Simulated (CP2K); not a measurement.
```
Ga Co
1.0
     2.87800    0.00000    0.00000
     0.00000    2.87800    0.00000
     0.00000    0.00000    2.87800
Ga Co
1 1
Direct
  0.50000 0.50000 0.50000
  0.00000 0.00000 0.00000
```

Space group Pm-3m; computed pressure about 20 GPa in this cell; spin-polarised.

Level of theory: Kohn-Sham DFT of a periodic cell, PBE, GTH-PBE with UZH-DZVP basis in CP2K 2026.2.

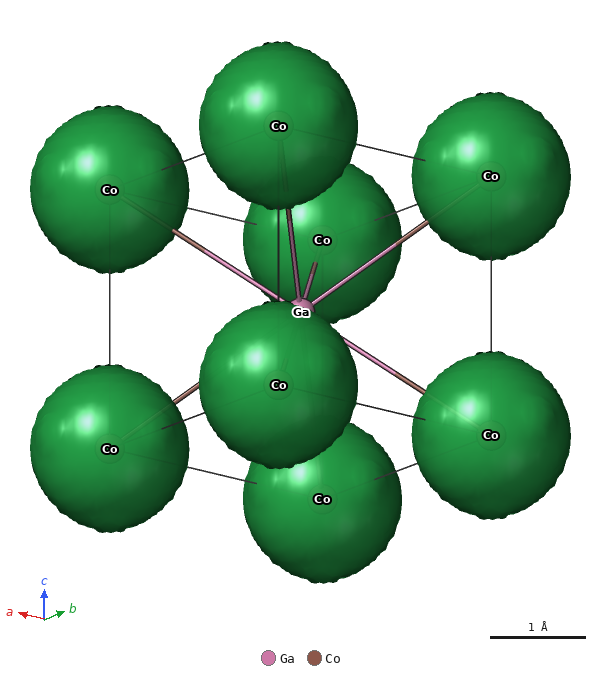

GaCo. Isosurfaces of the spin density (up minus down) at +0.1 (green) and −0.1 e/Å³ (red), seen at an oblique angle. Sticks mark near contacts.

The density is the valence pseudo-density of a pseudopotential calculation; it isn't the true density close to the nuclei.

> Which atoms carry the moments, and with what signs?

The largest spin moments sit on Co: +1.8 μB in one cell of 2 atoms, with smaller moments on other sites: Ga (up to +0.16 μB): parallel main moments, as they must be, since the calculation's own cell holds one magnetic site. The cell of the calculation (2 atoms) carries 2.0 μB of net spin moment.

The PBE single point behind this (2 atoms in its input) needed 1.8 min of wall time on one thread of Arm Neoverse V2. Command: `OMP_NUM_THREADS=1 cp2k.psmp -i gaco_scf.inp -o gaco_scf.out`. The host was shared, so the time is rough.
